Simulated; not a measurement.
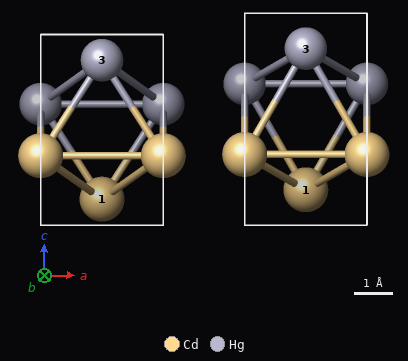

Two geometries of crystalline CdHg (set up in Pmmn), drawn at one scale. One is the start of a relaxation, the other its converged end. Style: ball-and-stick. Shown: the cell of the calculation, along the b axis.

All numbers below come from DFT PBE+D3(BJ), scalar-relativistic, plane waves, PAW. (plane-wave cutoff 420 eV; k-point mesh 14 × 8 × 8; occupations gaussian; smearing width 0.1 eV; no spin polarisation; cell and atoms relaxed; force threshold 0.015 eV/Å; at most 60 steps)

Question: Which of the two is the end point?

Answer: The left one is the relaxed one. Case: 2 of 4 Hg sites taken by Cd, cell and atoms relaxed. The energy falls by 21.7 meV per atom in 10 accepted moves (13 points after the start). Largest force component: 0.067 eV/Å at the start, 0.00073 eV/Å at the end. Pressure: −1.34 GPa at the start and 0.00 GPa at the end. The line search rejected the trial steps at points 3, 7 of the run, counted from 0. At 1 point the geometry stayed and the basis and grid were re-selected for the new cell (energy shift of 0.2 meV per atom at most each time). The largest moves relative to the cell, 0.16 Å, are those of Hg atoms. Largest moves by element: Hg 0.16 Å, Cd 0.15 Å. Cell: a 3.234 → 3.244 Å (+0.3 %), b 5.155 → 5.546 Å (+7.6 %), c 5.602 → 5.039 Å (−10.0 %). Volume −2.9 %. Near-neighbour distances that change, for instance: Cd–Hg 3.234 → 2.990 Å, Hg–Hg 3.183 → 3.417 Å, Cd–Cd 3.183 → 3.412 Å, Cd–Hg 3.183 → 3.090 Å. The space group stays Pmmn (No. 59). The run took 6.1 min on 1 thread of Intel(R) Xeon(R) 6975P-C (Granite Rapids), on a shared host, peak memory 0.86 GiB.
